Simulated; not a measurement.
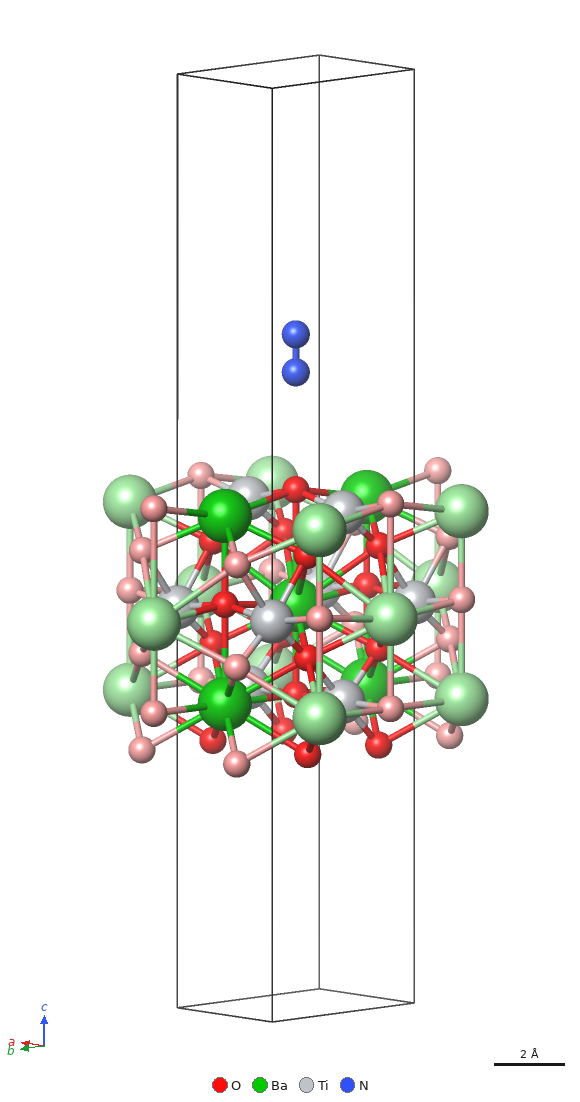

An orthographic ball-and-stick view of the structure, from a general direction. Lines trace the edges of the simulation cell. Neighbours across the faces are drawn wherever a bond reaches them, in fainter colours.

Characterise what is shown.

- The structure is one of Ba3Ti3N2O9.
- Content of the cell: 3 Ba, 3 Ti, 2 N, 9 O (Z = 1).
- Each N is bonded to one N at about 1.1 Å. Ti takes three kinds of site: 1b with six O in an octahedral arrangement at about 2.0 Å; 1a with six O in a distorted octahedral arrangement at about 1.8 to 2.3 Å; 1b with four O at about 1.8 to 2.0 Å.

Provenance: a structure based on an entry of the Crystallography Open Database, from which, or from its relaxed cell, a slab was cut and an adsorbate added. The atoms were relaxed in a fixed cell with DFT PBEsol, scalar-relativistic, plane waves, PAW, but for seven held in place.

Some atoms or directions were held in place while the rest relaxed, and force components of up to 8.3 eV/Å remain.

A run of the PBEsol relaxation behind this (17 atoms in its input) took 24 min on 2 threads of Arm Neoverse N1, with a peak memory of 1.3 GiB. Launch command: `dft run input.yaml --threads 2 --pin off --max-ram 5120MiB --backend cpu --events-out ev --progress --plain --runs-dir out`. The host was shared, and the program was a development build.
